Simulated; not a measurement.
**Single-point calculation of GaSb (part 1 of 2)**

The run: single-point calculation of GaSb (slab, 16 atoms in the cell). Method and program: DFT PBE+D3(BJ), scalar-relativistic, plane waves, PAW, no spin polarisation.

The structure derives from an entry of the Crystallography Open Database. It belongs to a series of runs on one base structure; here: the slab at its places in the relaxed adsorbed structure. Figures and captions count atoms from 1; the log counts them from 0 in places.

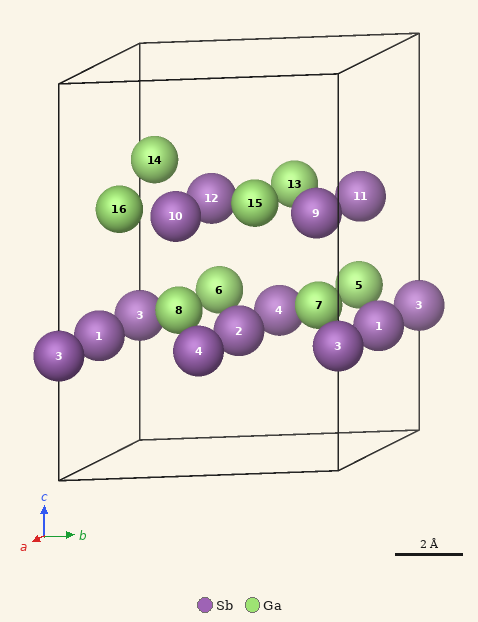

The structure as given in the input (spheres-only view of the cell of the calculation, with the vacuum cut short, seen slightly off an axis; atoms are numbered from 1 in the order of the input).

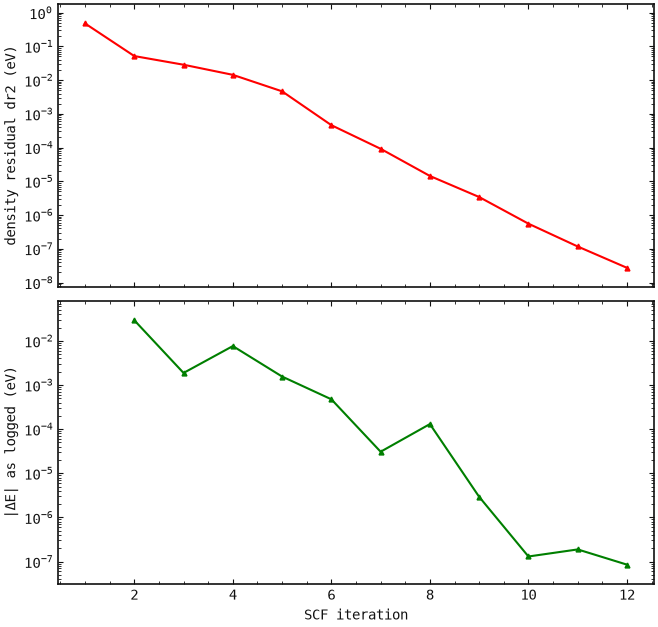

Convergence of the self-consistent field: density residual dr2 and size of the energy change against the SCF iteration. The residual falls at every step.

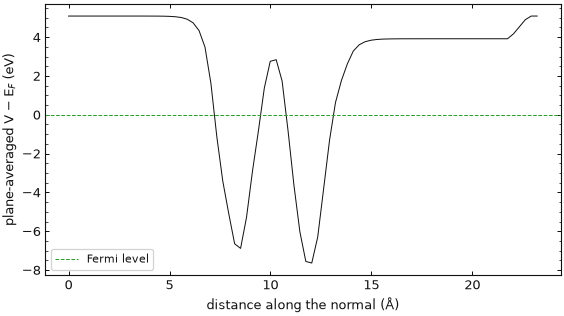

Plane average of the electrostatic potential energy of an electron across the cell, from the Fermi level. The vacuum level lies 3.92 eV above the Fermi level on the upper side and 5.09 eV on the lower.

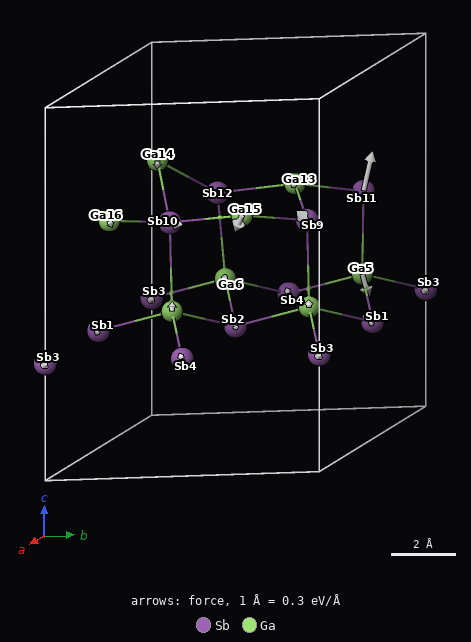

Forces on the atoms as white arrows (ball-and-stick view of the cell of the calculation, with the vacuum cut short, seen slightly off an axis; atoms are numbered from 1 in the order of the input); the smallest are left out. The largest act on Sb11 (0.40 eV/Å); Ga5 (0.26 eV/Å); Ga15 (0.21 eV/Å); Sb9 (0.19 eV/Å), among others. The geometry is not a stationary point of this energy.

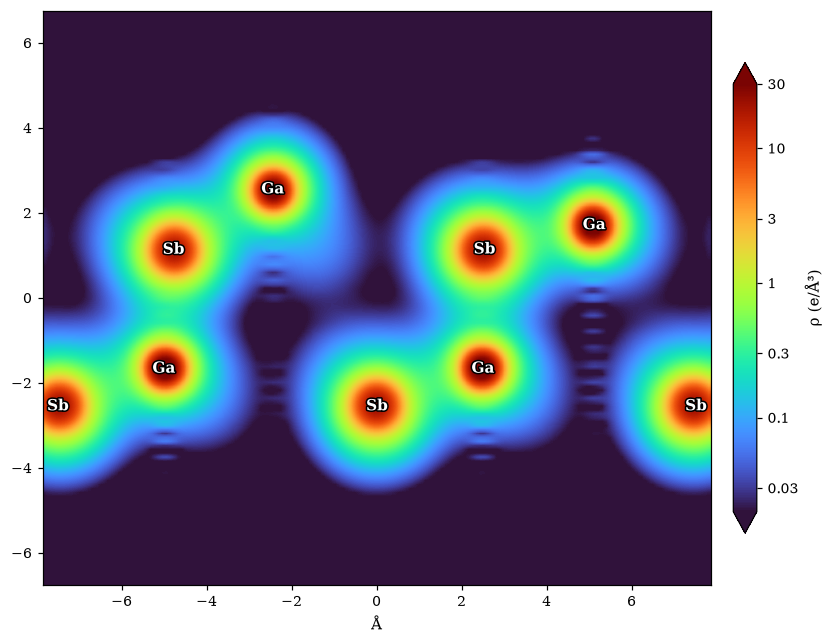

Valence charge density (pseudo) on the (110) plane of the calculation cell, a cut from vacuum to vacuum. Atoms in the plane: Sb and Ga. Ga–Sb (2.65 Å): ρ at the midpoint is about 0.41 e/Å³. Ga–Sb (2.74 Å): ρ at the midpoint is about 0.35 e/Å³. Ga–Sb (2.80 Å): ρ is about 0.3 e/Å³ halfway. The density dies away to nearly zero in the vacuum. The plotted fields are those of the smooth pseudo-waves, so they aren't physical inside the PAW spheres.

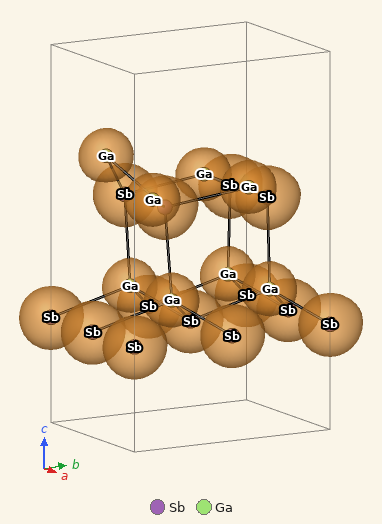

Isosurface of the valence pseudo-density at 0.6 e/Å³ (orange), seen slightly off an axis. Sticks mark near contacts. At this value the density breaks into separate islands; it holds about 75 % of the electrons treated as valence (semicore included). It is pinched off along the Ga–Sb (2.61 Å), Ga–Sb (2.65 Å), Ga–Sb (2.71 Å) and Ga–Sb (2.80 Å) contacts. On the grid the lowest density along these lines, outside the cores, is 0.43 e/Å³ (Ga–Sb, 2.61 Å), 0.4 e/Å³ (Ga–Sb, 2.65 Å), 0.33 e/Å³ (Ga–Sb, 2.71 Å) and 0.29 e/Å³ (Ga–Sb, 2.80 Å).

The input and output of the run follow.

### Input
```yaml
crystal:
  lattice:
    - [8.6680824697, 0.0, 0.0]
    - [-4.3340412349, 7.5067796209, 0.0]
    - [0.0, 0.0, 23.5041123123]
  atoms:
    - { symbol: Sb, position: [0.5, 0.0, 0.3403659706] }
    - { symbol: Sb, position: [0.5, 0.5, 0.3403659706] }
    - { symbol: Sb, position: [0.0, 0.0, 0.3403659706] }
    - { symbol: Sb, position: [0.0, 0.5, 0.3403659706] }
    - { symbol: Ga, position: [0.1666666667, 0.8333333333, 0.3780054462] }
    - { symbol: Ga, position: [0.1666666667, 0.3333333333, 0.3780054462] }
    - { symbol: Ga, position: [0.6666666667, 0.8333333333, 0.3780054462] }
    - { symbol: Ga, position: [0.6666666667, 0.3333333333, 0.3780054462] }
    - { symbol: Sb, position: [0.6612443157, 0.824046473, 0.4973002116] }
    - { symbol: Sb, position: [0.6329896623, 0.3121847208, 0.4980695105] }
    - { symbol: Sb, position: [0.1756792431, 0.8410335522, 0.4932183686] }
    - { symbol: Sb, position: [0.1678827401, 0.305352391, 0.4970609787] }
    - { symbol: Ga, position: [0.3181997819, 0.6460468802, 0.5190008964] }
    - { symbol: Ga, position: [0.3198840481, 0.1454486748, 0.5574799858] }
    - { symbol: Ga, position: [0.8365520658, 0.6544284954, 0.5217273673] }
    - { symbol: Ga, position: [0.8276908149, 0.1666854197, 0.5196341057] }
basis:
  ecutwfc: 420
kpoints:
  mp_grid: { grid: [3, 3, 1] }
hamiltonian:
  xc: pbe
  dispersion: d3bj
scf:
  occupations: { method: gaussian, width: 0.1 }
output:
  forces: true
  eigenvalues: true
  write_density: true
  volumetric_format: npy
efield:
  axis: 3
  dipole_correction: true
  ramp_width: 0.04
```

Command:
```bash
dft run input.yaml --threads 4 --pin off --max-ram 10240MiB --backend cpu --events-out ev --progress --plain --runs-dir out
```

### The program's output
```
Engine: dft, x86_64-unknown-linux-gnu
Pseudopotentials: kind: paw
Pseudopotential: Sb, paw, valence charge 15, recommended cutoff 420 eV (normal), Sb.paw
Pseudopotential: Ga, paw, valence charge 13, recommended cutoff 420 eV (normal), Ga.paw
Functional definition: PBE
  parameter kappa = 0.804
  parameter beta = 0.06672455060314922
  exchange = pbe_x(kappa = kappa, mu = beta*pi^2/3)
  correlation = pbe_c(beta = beta)
Crystal: 16 atoms, lattice volume = 1529.398 Å³
Basis set: ecut = 420 eV, 29965 PW (Γ), exchange–correlation on 120×120×320 points (8 copies of the dense FFT grid, shifted against one another)
Bands: 135, of which v1, the nominal top of the filled ones, is band 112 counted from 1 (111 counted from 0)
Symmetry: 1 space group operations
Space group: P1 (ITA 1), of the structure as read, at distance tolerance 1.2e-4 Å
k-points: 5 of 9 (time reversal used)
Non-local potential: Sb, projectors of the file, l = 0: 2, l = 1: 2, l = 2: 2, l = 3: 2
Non-local potential: Ga, projectors of the file, l = 0: 2, l = 1: 2, l = 2: 3, l = 3: 1
PAW form: soft (Blöchl's): semilocal exchange-correlation on the pseudo side does not see the compensation charge
PAW one-centre angular grid: Sb, 590 points (default); XC on 64 Gauss nodes
PAW one-centre angular grid: Ga, 590 points (default); XC on 64 Gauss nodes
Initial density: superposition of atomic densities (neutral atoms: chi_scale 0, normalization atom), corrected by the library's trained network
Initial wavefunctions: pseudopotential atomic-orbital guess
Functional: x = pbe(κ = 0.804, μ = 0.2195149727645171), c = pbe(β = 0.06672455060314922)
SCF iter   1: F=—  HF=-82141.220844 eV  |F-HF|=—  |Δ(HF+E_count)|=         —  Δρ=1.99e-3  dr2=4.77e-1  ethr=1.77e-3  p=0.333 e·Å  D=3.94e-2 V/Å  ΔV_dip=-0.93 eV  dr2_dipole=1.41e-1  V_vac-E_F(+/−)=4.12/5.04 eV  ⟨swp⟩=7.2  Hψ=2660  notcnv=0  defer=23
efield: sawtooth ramp at fractional position 0.9289 (placed from the atoms, in the widest stretch of the axis that holds none; the zero of the levels goes with the place), width 0.0400; the density the first Hamiltonian is built on has a dipole p = 0.333 e·Å; the dipole correction subtracts the counter field D = 3.94e-2 V/Å, which shifts the + side's vacuum level by -0.93 eV against the − side's; the planar-averaged density in the ramp window peaks in size at 1.1e-5 e/Å³
preconditioner: auto → LDOS  [insulator: Δε(μ)=0.381 eV  Ē_g=13.121 eV  σ=0.100 eV  W_gap=0.61  n_scr=200 (ndim 8)  ℏωp=11.4 eV  f_vac=0.653  D(μ)=8.26/eV (n_scr^D=24)  ε∞_Penn≈1.8  β→1.0]
SCF iter   2: F=—  HF=-82141.191615 eV  |F-HF|=—  |Δ(HF+E_count)|=   2.92e-2  Δρ=1.34e-3  dr2=5.15e-2  ethr=2.13e-4  p=0.413 e·Å  D=4.89e-2 V/Å  ΔV_dip=-1.15 eV  dr2_dipole=1.62e-3  V_vac-E_F(+/−)=3.92/5.06 eV  ⟨swp⟩=3.0  Hψ=1286  notcnv=0  defer=76
SCF iter   3: F=—  HF=-82141.189741 eV  |F-HF|=—  |Δ(HF+E_count)|=   1.87e-3  Δρ=1.07e-3  dr2=2.85e-2  ethr=2.30e-5  p=0.405 e·Å  D=4.79e-2 V/Å  ΔV_dip=-1.13 eV  dr2_dipole=4.47e-3  V_vac-E_F(+/−)=3.94/5.07 eV  ⟨swp⟩=2.0  Hψ=1058  notcnv=0  defer=76
SCF iter   4: F=—  HF=-82141.182137 eV  |F-HF|=—  |Δ(HF+E_count)|=   7.60e-3  Δρ=4.39e-4  dr2=1.43e-2  ethr=1.27e-5  p=0.412 e·Å  D=4.88e-2 V/Å  ΔV_dip=-1.15 eV  dr2_dipole=2.73e-3  V_vac-E_F(+/−)=3.92/5.07 eV  ⟨swp⟩=2.0  Hψ=935  notcnv=0  defer=76
SCF iter   5: F=—  HF=-82141.180583 eV  |F-HF|=—  |Δ(HF+E_count)|=   1.55e-3  Δρ=2.81e-4  dr2=4.64e-3  ethr=6.41e-6  p=0.419 e·Å  D=4.95e-2 V/Å  ΔV_dip=-1.16 eV  dr2_dipole=5.18e-4  V_vac-E_F(+/−)=3.92/5.08 eV  ⟨swp⟩=2.0  Hψ=891  notcnv=0  defer=76
SCF iter   6: F=—  HF=-82141.180109 eV  |F-HF|=—  |Δ(HF+E_count)|=   4.73e-4  Δρ=1.22e-4  dr2=4.61e-4  ethr=2.07e-6  p=0.421 e·Å  D=4.98e-2 V/Å  ΔV_dip=-1.17 eV  dr2_dipole=1.78e-6  V_vac-E_F(+/−)=3.92/5.09 eV  ⟨swp⟩=2.0  Hψ=870  notcnv=0  defer=76
SCF iter   7: F=—  HF=-82141.180079 eV  |F-HF|=—  |Δ(HF+E_count)|=   3.07e-5  Δρ=4.71e-5  dr2=9.19e-5  ethr=2.06e-7  p=0.421 e·Å  D=4.98e-2 V/Å  ΔV_dip=-1.17 eV  dr2_dipole=8.21e-7  V_vac-E_F(+/−)=3.92/5.09 eV  ⟨swp⟩=2.0  Hψ=1157  notcnv=0  defer=76
SCF iter   8: F=—  HF=-82141.180208 eV  |F-HF|=—  |Δ(HF+E_count)|=   1.30e-4  Δρ=1.93e-5  dr2=1.44e-5  ethr=4.10e-8  p=0.420 e·Å  D=4.98e-2 V/Å  ΔV_dip=-1.17 eV  dr2_dipole=2.86e-7  V_vac-E_F(+/−)=3.92/5.09 eV  ⟨swp⟩=2.0  Hψ=1237  notcnv=0  defer=70
SCF iter   9: F=—  HF=-82141.180211 eV  |F-HF|=—  |Δ(HF+E_count)|=   2.92e-6  Δρ=9.05e-6  dr2=3.42e-6  ethr=6.45e-9  p=0.421 e·Å  D=4.98e-2 V/Å  ΔV_dip=-1.17 eV  dr2_dipole=1.72e-9  V_vac-E_F(+/−)=3.92/5.09 eV  ⟨swp⟩=2.0  Hψ=1147  notcnv=0  defer=70
SCF iter  10: F=—  HF=-82141.180211 eV  |F-HF|=—  |Δ(HF+E_count)|=   1.30e-7  Δρ=3.98e-6  dr2=5.55e-7  ethr=1.53e-9  p=0.421 e·Å  D=4.98e-2 V/Å  ΔV_dip=-1.17 eV  dr2_dipole=1.03e-8  V_vac-E_F(+/−)=3.92/5.09 eV  ⟨swp⟩=2.0  Hψ=1157  notcnv=0  defer=70
SCF iter  11: F=—  HF=-82141.180211 eV  |F-HF|=—  |Δ(HF+E_count)|=   1.88e-7  Δρ=1.79e-6  dr2=1.17e-7  ethr=2.48e-10  p=0.421 e·Å  D=4.98e-2 V/Å  ΔV_dip=-1.17 eV  dr2_dipole=3.51e-9  V_vac-E_F(+/−)=3.92/5.09 eV  ⟨swp⟩=2.0  Hψ=1077  notcnv=0  defer=70
SCF iter  12: F=-82141.180211 eV  HF=-82141.180211 eV  |F-HF|=3.71e-8  |Δ(HF+E_count)|=   8.50e-8  Δρ=9.53e-7  dr2=2.73e-8  ethr=4.46e-11  p=0.421 e·Å  D=4.98e-2 V/Å  ΔV_dip=-1.17 eV  dr2_dipole=1.37e-9  V_vac-E_F(+/−)=3.92/5.09 eV  ⟨swp⟩=17.8  Hψ=3320  notcnv=0
SCF 1 converged in 12 iterations: F = -82141.180211 eV  dr2 = 2.73e-8
  greatest PAW one-centre occupation: 0.996 electrons in one spin orbital (limit 2), on the Sb atom at site 9 (counted from 0), in its partial waves of l = 2
SCF converged after 12 iterations
Free energy (F): -82141.180211 eV
Harris-Foulkes:  -82141.180211 eV  (|F-HF|=3.71e-8)
Internal energy: -82141.140295 eV  (E = F + TS)
E sigma→0 (E₀):  -82141.160253 eV
Entropy (-TS):   -0.039916 eV (-2.495 meV/atom)
Fermi energy:    -0.890363 eV
Dipole field:    D = 0.049790 V/Å  (p = 0.420828 e·Å, saw-weighted, corrected)
Work function:   Φ+ = 3.9180 eV   Φ− = 5.0883 eV
Levels:          The Fermi level and band energies are counted from a zero that moves with the ramp; work functions are not
```

The PBE+D3(BJ) single point behind this (16 atoms in its input) took 27 s of wall time on 4 threads of Intel Xeon 6975P-C (Granite Rapids), with a peak memory of 3.7 GiB. The host was shared with other jobs. The program was a development build.
